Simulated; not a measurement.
# What a change does: single-point calculation on ZnO

System: ZnO (slab, 16 atoms in the cell).
Method of run 1: DFT PBEsol, scalar-relativistic, plane waves, PAW, no spin polarisation.

The structure derives from an entry of the Crystallography Open Database. Text and figures count atoms from 1; the logs count them from 0 in places.

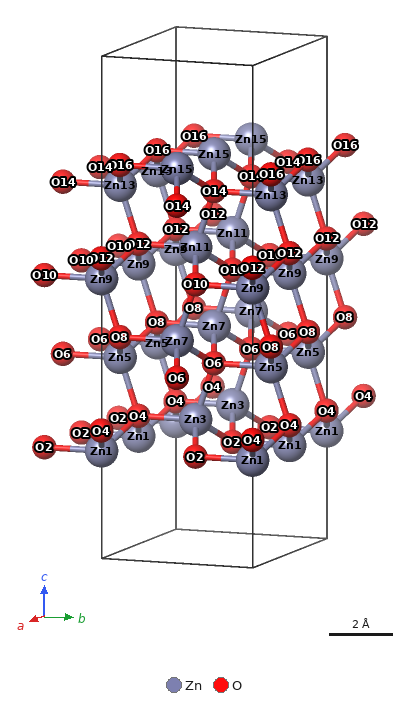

Figure 1. The structure as given in the input (ball-and-stick view of the 2 × 1 repeat of the cell, with the vacuum cut short, seen slightly off an axis; bonded neighbours outside the cell are drawn too; atoms are numbered from 1 in the order of the input). An atom can appear more than once, as a periodic image. Near neighbours in the periodic cell (some may lie outside the picture): Zn has 3 O at 1.97 to 1.98 Å; O has 3 Zn at 1.97 to 1.98 Å; Zn has 4 O at 1.97 to 1.98 Å; O has 4 Zn at 1.97 to 1.98 Å.

### Input file, run 1
```yaml
crystal:
  lattice:
    - [3.2300235105, 0.0, 0.0]
    - [0.0, 5.2142972728, 0.0]
    - [0.0, 0.0, 24.3242747163]
  atoms:
    - { symbol: Zn, position: [0.0, 0.9984156875, 0.3083339622] }
    - { symbol: O, position: [0.0, 0.6194843125, 0.3083339622] }
    - { symbol: Zn, position: [0.5, 0.4984156875, 0.3466671697] }
    - { symbol: O, position: [0.5, 0.1194843125, 0.3466671697] }
    - { symbol: Zn, position: [0.5, 0.9984156875, 0.4233335849] }
    - { symbol: O, position: [0.5, 0.6194843125, 0.4233335849] }
    - { symbol: Zn, position: [0.0, 0.4984156875, 0.4616667924] }
    - { symbol: O, position: [0.0, 0.1194843125, 0.4616667924] }
    - { symbol: Zn, position: [0.0, 0.9984156875, 0.5383332076] }
    - { symbol: O, position: [0.0, 0.6194843125, 0.5383332076] }
    - { symbol: Zn, position: [0.5, 0.4984156875, 0.5766664151] }
    - { symbol: O, position: [0.5, 0.1194843125, 0.5766664151] }
    - { symbol: Zn, position: [0.5, 0.9984156875, 0.6533328303] }
    - { symbol: O, position: [0.5, 0.6194843125, 0.6533328303] }
    - { symbol: Zn, position: [0.0, 0.4984156875, 0.6916660378] }
    - { symbol: O, position: [0.0, 0.1194843125, 0.6916660378] }
basis:
  ecutwfc: 420
kpoints:
  mp_grid: { grid: [8, 5, 1] }
hamiltonian:
  xc: pbesol
scf:
  occupations: { method: gaussian, width: 0.05 }
output:
  forces: true
  stress: true
  eigenvalues: true
efield:
  axis: 3
  dipole_correction: true
  ramp_width: 0.04
```

Launched with:
```bash
dft run input.yaml --threads 2 --pin off --max-ram 5120MiB --backend cpu --events-out ev --progress --plain --runs-dir out
```

Hardware: 2 threads of Arm Neoverse V1, 24 GiB of memory available, shared host.

### Output, shortened to warnings, some set-up lines, iterations and results (run 1)
```
Basis set: ecut = 420 eV, 8055 PW (Γ), exchange–correlation on 48×72×360 points (8 copies of the dense FFT grid, shifted against one another)
Symmetry: 2 space group operations
k-points: 15 of 40 (time reversal used)
Initial density: superposition of atomic densities (neutral atoms: chi_scale 0, normalization atom), corrected by the library's trained network
[...]
SCF iter   1: F=—  HF=-30734.274056 eV  |F-HF|=—  |Δ(HF+E_count)|=         —  Δρ=1.09e-2  dr2=3.98e-1  ethr=1.77e-3  p=0.000 e·Å  D=6.22e-14 V/Å  ΔV_dip=-0.00 eV  …
SCF iter   2: F=—  HF=-30734.176829 eV  |F-HF|=—  |Δ(HF+E_count)|=   9.72e-2  Δρ=2.71e-3  dr2=1.89e-2  ethr=2.76e-4  p=0.000 e·Å  D=3.99e-6 V/Å  ΔV_dip=-0.00 eV  …
SCF iter   3: F=—  HF=-30734.173145 eV  |F-HF|=—  |Δ(HF+E_count)|=   3.68e-3  Δρ=7.52e-4  dr2=2.33e-3  ethr=1.31e-5  p=0.000 e·Å  D=1.12e-6 V/Å  ΔV_dip=-0.00 eV  …
SCF iter   4: F=—  HF=-30734.173390 eV  |F-HF|=—  |Δ(HF+E_count)|=   2.44e-4  Δρ=5.44e-4  dr2=1.03e-3  ethr=1.62e-6  p=0.000 e·Å  D=9.20e-7 V/Å  ΔV_dip=-0.00 eV  …
SCF iter   5: F=—  HF=-30734.173296 eV  |F-HF|=—  |Δ(HF+E_count)|=   9.34e-5  Δρ=1.14e-4  dr2=4.01e-5  ethr=7.19e-7  p=-0.000 e·Å  D=-2.32e-7 V/Å  ΔV_dip=0.00 eV  …
SCF iter   6: F=—  HF=-30734.173468 eV  |F-HF|=—  |Δ(HF+E_count)|=   1.72e-4  Δρ=1.02e-4  dr2=3.45e-5  ethr=2.78e-8  p=0.000 e·Å  D=5.14e-7 V/Å  ΔV_dip=-0.00 eV  …
SCF iter   7: F=—  HF=-30734.173464 eV  |F-HF|=—  |Δ(HF+E_count)|=   3.72e-6  Δρ=3.23e-5  dr2=3.13e-6  ethr=2.40e-8  p=0.000 e·Å  D=3.34e-7 V/Å  ΔV_dip=-0.00 eV  …
SCF iter   8: F=—  HF=-30734.173464 eV  |F-HF|=—  |Δ(HF+E_count)|=   5.74e-7  Δρ=8.26e-6  dr2=2.29e-7  ethr=2.17e-9  p=0.000 e·Å  D=1.26e-7 V/Å  ΔV_dip=-0.00 eV  …
SCF iter   9: F=-30734.173464 eV  HF=-30734.173464 eV  |F-HF|=5.01e-8  |Δ(HF+E_count)|=   2.38e-9  Δρ=5.13e-6  dr2=8.79e-8  ethr=6.94e-11  p=0.000 e·Å  D=1.42e-7 V/Å  …
SCF 1 converged in 9 iterations: F = -30734.173464 eV  dr2 = 8.79e-8
SCF converged after 9 iterations
Free energy (F): -30734.173464 eV
Harris-Foulkes:  -30734.173464 eV  (|F-HF|=5.01e-8)
Internal energy: -30734.173464 eV  (E = F + TS)
E sigma→0 (E₀):  -30734.173464 eV
Fermi energy:    0.887877 eV
Dipole field:    D = -0.000001 V/Å  (p = -0.000002 e·Å, saw-weighted, corrected)
Work function:   Φ+ = 4.9000 eV   Φ− = 4.9000 eV
Levels:          The Fermi level and band energies are counted from a zero that moves with the ramp; work functions are not
--- Per-component energies (eV) ---
  E_band       = -723.771364
  E_kinetic    = 2435.653411
  E_local      = -151311.488778  (includes V_loc(G=0)·N_el)
  E_nonlocal   = 5349.473461
  E_hartree    = 73730.422042
  E_xc         = -1656.686621
  E_vxc        = -1153.406249  (∫ρ·V_xc dr)
  E_paw        = -15575.755106  (= ΣΔE_a)
  E_vpaw       = -3504.819427  (= ΣTr[D̂ρ^β])
  E_aug_tail   = 0.016735  (compensation charges beyond the density's cutoff)
  E_efield     = 0.000000  (sawtooth field / dipole correction)
  E_vefield    = 0.000000  (∫n·V_field dr)
  E_ewald      = 56287.530250
  E_core_change = 6.661143  (= ΣΔE_core)
  E_smearing   = -0.000000  (= −TS)
  E_closure    = -0.000000  (closes the sum)
  Σ components = -30734.173464   (vs F -30734.173464, Δ=0.00e0)
--- Forces (eV/Å), atoms counted from 1 ---
  atom   1  Zn     0.00000000    -1.41756114     1.22956987
  atom   2  O      0.00000000     0.75846283     0.16983648
  atom   3  Zn     0.00000000     0.71593227    -0.78734877
  atom   4  O      0.00000000     0.06547662    -0.94613290
  atom   5  Zn     0.00000000    -0.22027355     0.19433679
  atom   6  O      0.00000000     0.03446934     0.33919580
  atom   7  Zn     0.00000000     0.07726299    -0.11525608
  atom   8  O      0.00000000    -0.01375900    -0.17897002
  atom   9  Zn     0.00000000     0.07726311     0.11525267
  atom  10  O      0.00000000    -0.01375882     0.17897329
  atom  11  Zn     0.00000000    -0.22027331    -0.19433884
  atom  12  O      0.00000000     0.03446925    -0.33919348
  atom  13  Zn     0.00000000     0.71593237     0.78734795
  atom  14  O      0.00000000     0.06547638     0.94613367
  atom  15  Zn     0.00000000    -1.41756108    -1.22956997
  atom  16  O      0.00000000     0.75846289    -0.16983776
  max |Σ_I F_I| component: 2.11e-5 eV/Å
--- Stress (GPa, compression-positive) ---
       -1.071193       0.000000       0.000000
        0.000000      -2.327796       0.000001
        0.000000       0.000001      -0.609645
  P = ⅓ Tr σ = -1.3362 GPa (-13.362 kbar)
```

For run 2 the input was changed thus:
```diff
+  symmetry: { detect: false }
-  ecutwfc: 420
+  ecutwfc: "400 eV"
+  initial_density: { chi_scale: 0.1 }
```

Predict how the results change.

The free energy of run 2 is 5.7 meV per atom higher, which comes mainly from the change of cutoff or grids; a solver setting shouldn't move a converged energy. More plane waves can only lower the energy of a fixed Hamiltonian, so the higher cutoff gives the lower value. The SCF takes 12 iterations against 9. The irreducible k-points go from 15 to 21. The plane waves at Γ go from 8055 to 7445. On the same kind of shared host run 2 took about 1.5 times as long. The two runs start from different initial densities, which also moves the count.

### Output, shortened to warnings, some set-up lines, iterations and results (run 2)
```
Warning: basis.ecutwfc = 400 eV is below the records' recommended 420 eV, and the density's cutoff is lower with it unless basis.ecutrho_ratio is high enough to keep the records' density cutoff: compare with a run at a higher cutoff
Basis set: ecut = 400 eV, 7445 PW (Γ), exchange–correlation on 48×72×320 points (8 copies of the dense FFT grid, shifted against one another)
Symmetry: 1 space group operations
k-points: 21 of 40 (time reversal used)
Initial density: superposition of atomic densities (chi_scale 0.1, normalization cell, long waves kept (reshape's long-wave potential 0.14 eV rms))
[...]
SCF iter   1: F=—  HF=-30737.972481 eV  |F-HF|=—  |Δ(HF+E_count)|=         —  Δρ=6.93e-2  dr2=1.10e1  ethr=3.10e-3  p=0.000 e·Å  D=6.33e-14 V/Å  ΔV_dip=-0.00 eV  …
SCF iter   2: F=—  HF=-30734.759657 eV  |F-HF|=—  |Δ(HF+E_count)|=    3.21e0  Δρ=1.37e-2  dr2=8.32e-1  ethr=3.10e-3  p=0.000 e·Å  D=4.18e-6 V/Å  ΔV_dip=-0.00 eV  …
SCF iter   3: F=—  HF=-30734.172076 eV  |F-HF|=—  |Δ(HF+E_count)|=   5.88e-1  Δρ=1.36e-2  dr2=5.20e-1  ethr=5.78e-4  p=0.000 e·Å  D=2.25e-6 V/Å  ΔV_dip=-0.00 eV  …
SCF iter   4: F=—  HF=-30734.059533 eV  |F-HF|=—  |Δ(HF+E_count)|=   1.13e-1  Δρ=3.27e-3  dr2=2.78e-2  ethr=3.61e-4  p=0.000 e·Å  D=9.32e-8 V/Å  ΔV_dip=-0.00 eV  …
SCF iter   5: F=—  HF=-30734.086628 eV  |F-HF|=—  |Δ(HF+E_count)|=   2.71e-2  Δρ=2.79e-3  dr2=2.33e-2  ethr=1.93e-5  p=0.000 e·Å  D=4.95e-7 V/Å  ΔV_dip=-0.00 eV  …
SCF iter   6: F=—  HF=-30734.082498 eV  |F-HF|=—  |Δ(HF+E_count)|=   4.13e-3  Δρ=8.33e-4  dr2=2.23e-3  ethr=1.62e-5  p=0.000 e·Å  D=7.48e-7 V/Å  ΔV_dip=-0.00 eV  …
SCF iter   7: F=—  HF=-30734.082253 eV  |F-HF|=—  |Δ(HF+E_count)|=   2.44e-4  Δρ=2.28e-4  dr2=2.44e-4  ethr=1.55e-6  p=-0.000 e·Å  D=-1.74e-7 V/Å  ΔV_dip=0.00 eV  …
SCF iter   8: F=—  HF=-30734.082349 eV  |F-HF|=—  |Δ(HF+E_count)|=   9.54e-5  Δρ=1.61e-4  dr2=6.71e-5  ethr=1.69e-7  p=0.000 e·Å  D=1.65e-10 V/Å  ΔV_dip=-0.00 eV  …
SCF iter   9: F=—  HF=-30734.082309 eV  |F-HF|=—  |Δ(HF+E_count)|=   3.93e-5  Δρ=5.58e-5  dr2=1.21e-5  ethr=4.66e-8  p=0.000 e·Å  D=1.24e-7 V/Å  ΔV_dip=-0.00 eV  …
SCF iter  10: F=—  HF=-30734.082311 eV  |F-HF|=—  |Δ(HF+E_count)|=   1.93e-6  Δρ=1.86e-5  dr2=1.52e-6  ethr=8.40e-9  p=0.000 e·Å  D=9.56e-8 V/Å  ΔV_dip=-0.00 eV  …
SCF iter  11: F=—  HF=-30734.082312 eV  |F-HF|=—  |Δ(HF+E_count)|=   6.96e-7  Δρ=7.89e-6  dr2=2.01e-7  ethr=1.06e-9  p=0.000 e·Å  D=4.91e-8 V/Å  ΔV_dip=-0.00 eV  …
SCF iter  12: F=-30734.082312 eV  HF=-30734.082312 eV  |F-HF|=8.85e-8  |Δ(HF+E_count)|=   2.09e-7  Δρ=4.84e-6  dr2=7.68e-8  ethr=6.94e-11  p=0.000 e·Å  D=9.75e-8 V/Å  …
SCF 1 converged in 12 iterations: F = -30734.082312 eV  dr2 = 7.68e-8
SCF converged after 12 iterations
Free energy (F): -30734.082312 eV
Harris-Foulkes:  -30734.082312 eV  (|F-HF|=8.85e-8)
Internal energy: -30734.082312 eV  (E = F + TS)
E sigma→0 (E₀):  -30734.082312 eV
Fermi energy:    0.888211 eV
Dipole field:    D = -0.000001 V/Å  (p = -0.000002 e·Å, saw-weighted, corrected)
Work function:   Φ+ = 4.9005 eV   Φ− = 4.9004 eV
Levels:          The Fermi level and band energies are counted from a zero that moves with the ramp; work functions are not
--- Per-component energies (eV) ---
  E_band       = -723.730519
  E_kinetic    = 2437.223808
  E_local      = -151310.545209  (includes V_loc(G=0)·N_el)
  E_nonlocal   = 5347.111123
  E_hartree    = 73729.530047
  E_xc         = -1657.086794
  E_vxc        = -1153.934051  (∫ρ·V_xc dr)
  E_paw        = -15574.525748  (= ΣΔE_a)
  E_vpaw       = -3502.665510  (= ΣTr[D̂ρ^β])
  E_aug_tail   = 0.019067  (compensation charges beyond the density's cutoff)
  E_efield     = 0.000000  (sawtooth field / dipole correction)
  E_vefield    = 0.000000  (∫n·V_field dr)
  E_ewald      = 56287.530250
  E_core_change = 6.661143  (= ΣΔE_core)
  E_smearing   = -0.000000  (= −TS)
  E_closure    = -0.000000  (closes the sum)
  Σ components = -30734.082312   (vs F -30734.082312, Δ=0.00e0)
--- Forces (eV/Å), atoms counted from 1 ---
  atom   1  Zn     0.00000001    -1.41779416     1.23072079
  atom   2  O      0.00000002     0.75882195     0.17156436
  atom   3  Zn    -0.00000000     0.71550367    -0.78781983
  atom   4  O      0.00000001     0.06583663    -0.94643500
  atom   5  Zn    -0.00000002    -0.22044768     0.19435858
  atom   6  O      0.00000000     0.03457650     0.33935207
  atom   7  Zn    -0.00000002     0.07706857    -0.11542453
  atom   8  O      0.00000002    -0.01355880    -0.17915211
  atom   9  Zn    -0.00000001     0.07706849     0.11542492
  atom  10  O      0.00000001    -0.01355882     0.17915182
  atom  11  Zn    -0.00000001    -0.22044786    -0.19435871
  atom  12  O      0.00000001     0.03457645    -0.33935188
  atom  13  Zn    -0.00000000     0.71550442     0.78782149
  atom  14  O     -0.00000000     0.06583629     0.94643511
  atom  15  Zn     0.00000002    -1.41779477    -1.23071955
  atom  16  O      0.00000000     0.75882286    -0.17156656
  max |Σ_I F_I| component: 1.37e-5 eV/Å
--- Stress (GPa, compression-positive) ---
       -1.082464      -0.000000       0.000000
       -0.000000      -2.337259       0.000000
        0.000000       0.000000      -0.619299
  P = ⅓ Tr σ = -1.3463 GPa (-13.463 kbar)
```

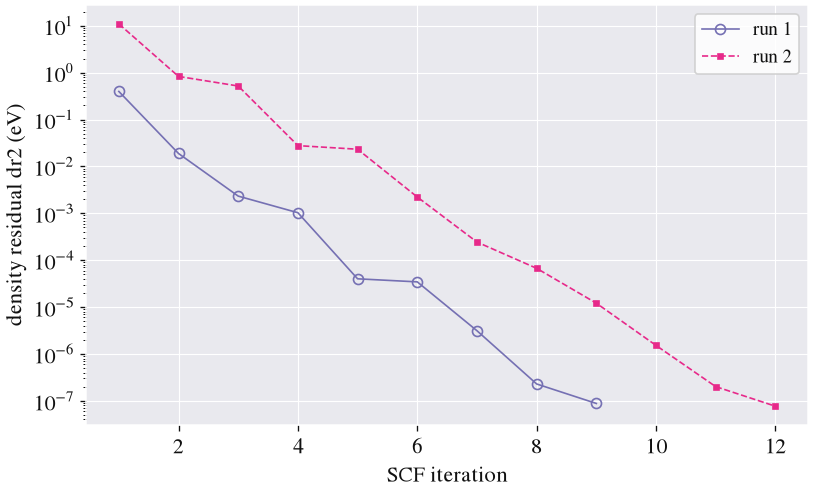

Figure 2. Convergence of the two runs: density residual dr2 against the SCF iteration. Run 1 takes 9 iterations in all, and run 2 takes 12.

### The two runs side by side

| quantity | run 1 | run 2 |
| --- | --- | --- |
| outcome | converged | converged |
| free energy per atom (eV) | −1920.8858 | −1920.8801 |
| gap on the mesh (eV) | 0.46 | 0.45 |
| work function (eV) | 4.90 | – |
| largest force (eV/Å) | 1.877 | 1.877 |
| SCF iterations | 9 | 12 |
| irreducible k-points | 15 | 21 |
| plane waves at Γ | 8055 | 7445 |
| wall time (shared host) | 46 s | 71 s |

For run 2: These settings are looser than, or depart from, a standard set-up, so the numbers are not reference values for this system. Warnings: the cutoff is below the recommended one. The mesh needn't hold the band edges, so the true gap of this method can differ.
